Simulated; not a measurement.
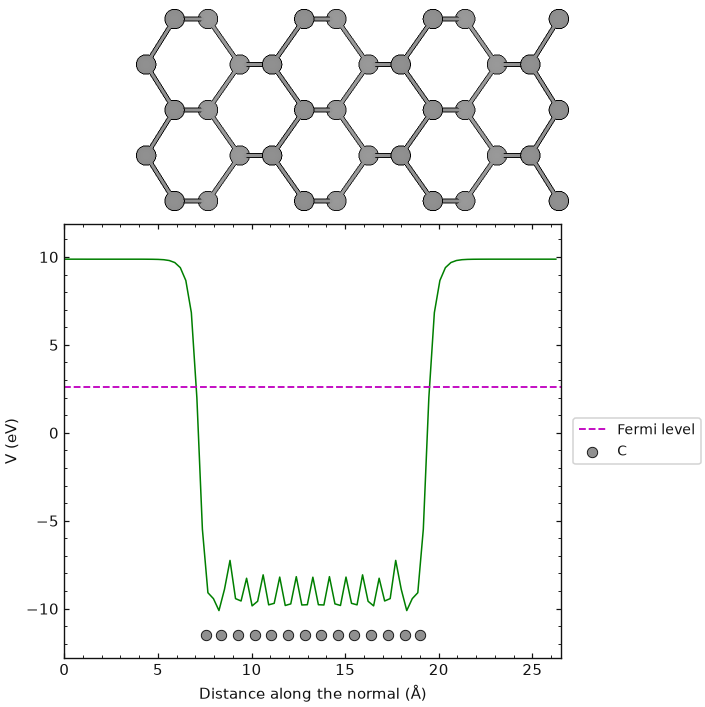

Plane-averaged electrostatic potential energy of an electron across the slab; circles at the bottom mark the heights of the atoms (positions after relaxation). The structure is drawn too.

Calculation on a (100) slab cut from C (Fd-3m), 14 atoms in the cell.

Method: DFT PBEsol, scalar-relativistic, plane waves, PAW, no spin polarisation, 11×11×1 k mesh, Gaussian smearing of 0.05 eV.

Q: What is the work function?

A: The work function is 7.28 eV on the top face and 7.27 eV on the bottom face. The two vacuum levels nearly agree, so the slab has next to no dipole along its normal.

Q: How thick are slab and vacuum?

A: The outermost atoms are 11.4 Å apart, which leaves 15.2 Å of vacuum in a cell 26.5 Å high.

The PBEsol relaxation behind this (14 atoms in its input) took 2.9 min of wall time on one thread (processor not recorded). The program was a development build.
